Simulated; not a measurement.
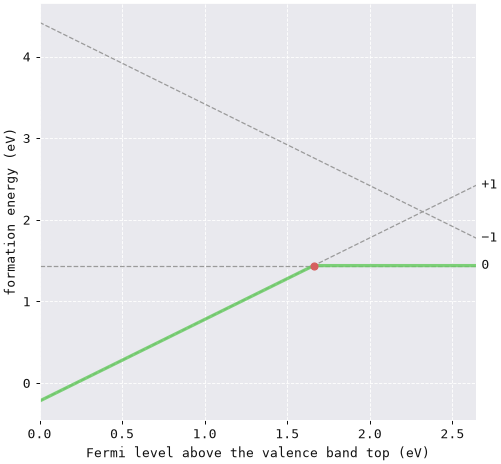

Calculation: charge states of a point defect in a periodic supercell, each relaxed, energies over the elements' standard states with the Fermi level at the host's valence band top, point-charge and potential alignment terms added, no band filling term, levels over that top; plane waves with PAW datasets; energies extrapolated to zero smearing. Level: PBE, allowed.

```csv
setting,value
host atoms in supercell,16
wave cutoff,420 eV
k mesh,3×3×3
occupations,Gaussian
smearing width,0.01 eV
k shift,"(0, 0, 0) (mesh steps)"
start displacement,0 Å
defect kind,substitution
removed element,Ga
added element,Cr
defect place,"(0, 0, 0) (fraction of the host cell vector)"
host gap,2.645 eV
static dielectric xx yy zz,"(9.62, 9.62, 9.67)"
```

Cell as given: a = 3.168 Å, b = 3.168 Å, c = 4.463 Å, α = 90.00°, β = 90.00°, γ = 90.00°; 4 atoms.

Formation energy of each charge state against the Fermi level for substitution (removed Ga, added Cr) in AlGaN₂. The thick line follows the lowest charge state; the axis spans the host's computed gap.

The stable charge changes at 1.66 eV (+1/0) above the valence band top. Of the charges run, the lowest is +1 at the valence band top, +1 at mid-gap and 0 at the conduction band bottom, 2.65 eV higher. With the Fermi level at mid-gap the formation energy is 1.1 eV against the elements' standard states.

Note: a crossing between the sampled k points may be missed; another magnetic order may lie lower; charged cell in a neutralising background; coarse k mesh; fractional moment from partly filled bands; narrow smearing for a metal; odd k mesh can miss points on the zone edge; potential alignment in doubt; small supercell; symmetry that the supercell leaves at the site kept.

Wall-clock times with 16 atoms in the input: PBE single point, 3.3 s; PBE relaxation (3 runs), 25 to 35 s each. They ran on 4 threads of Arm Neoverse V1. Launch command of the longest: `dft run input.yaml --threads 4 --pin off --max-ram 10240MiB --backend cpu --events-out ev --progress --plain --runs-dir out`. This isn't a like-for-like benchmark. The machines were shared, and the program was a development build.
